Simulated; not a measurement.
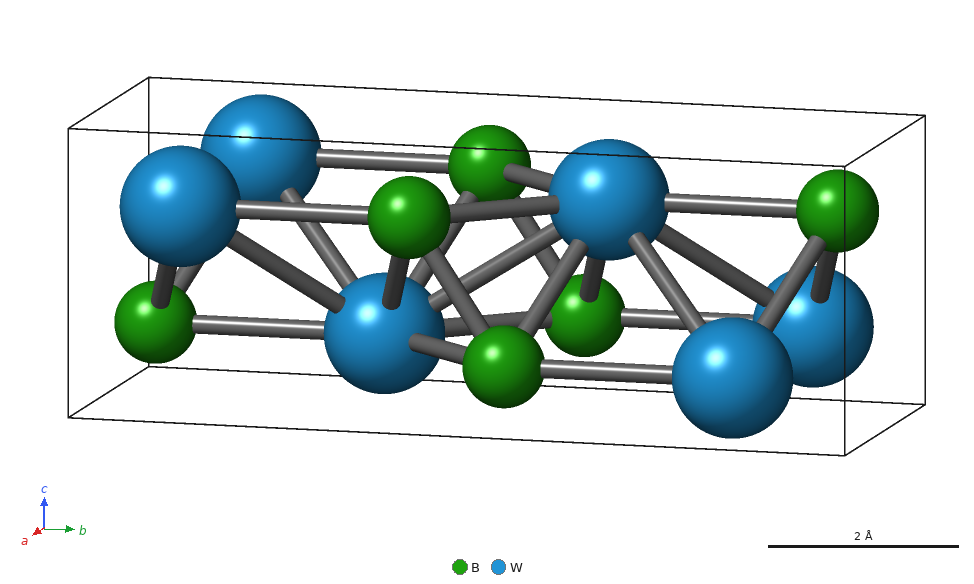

This ball-and-stick model is shown slightly off an axis. One conventional unit cell is framed, with atoms on its boundary repeated. Cell: a = 3.18 Å, b = 8.51 Å, c = 3.10 Å, α = 90.00°, β = 90.00°, γ = 90.00°.

The cell started as a structure listed in the Materials Project. Earlier steps of the study may have refined or changed the cell and positions. It went into a calculation with the program.

### Explain the picture.

Chemical formula BW. Space group Cmcm (No. 63), lattice base-centred orthorhombic. It has 8 atoms to the cell (4 B, 4 W). Each B is bonded to seven W and two B (about 2.3 to 2.5 Å to W, 1.9 Å to B). W is linked to seven B and six W (about 2.3 to 2.5 Å to B, 2.9 Å to W). Some metal-metal contacts may not be counted. The bonds build a three-dimensional framework.

Run with DFT LDA, scalar-relativistic, plane waves, PAW and these settings: a plane-wave cutoff of 420 eV, k-points about 0.15 Å⁻¹ apart, Gaussian smearing of 0.1 eV, no spin polarisation.

### Is it conducting or gapped at this level?

No gap: in this calculation bands cross the Fermi level.

### How charged are the atoms, by the Bader scheme?

B -0.68 e; W +0.68 e.

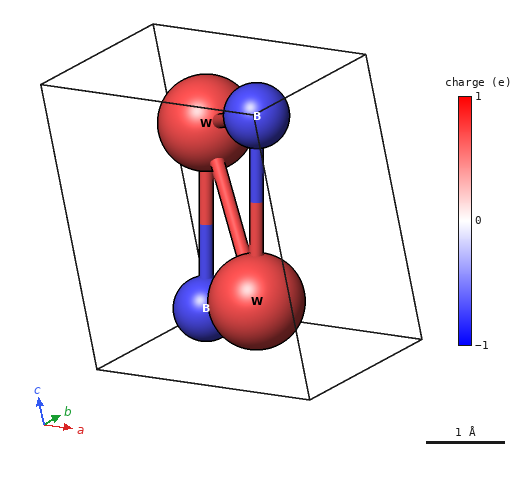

The atoms coloured by those charges. The run's cell of 4 atoms is drawn in a reduced setting, so axes and origin can differ from the first picture.

### Does the calculation find this structure at rest?

No. The largest force is 0.05 eV/Å, on W. The pressure is -13.5 GPa, so the cell would contract.

The LDA single point behind this (4 atoms in its input) took 2 min (wall time) on one thread of Arm Neoverse V2. The command was `dft run input.yaml --threads 1 --pin off --max-ram 2560MiB --backend cpu --events-out ev --progress --plain --runs-dir out`. The host was shared, so the time is rough. The program was a development build.
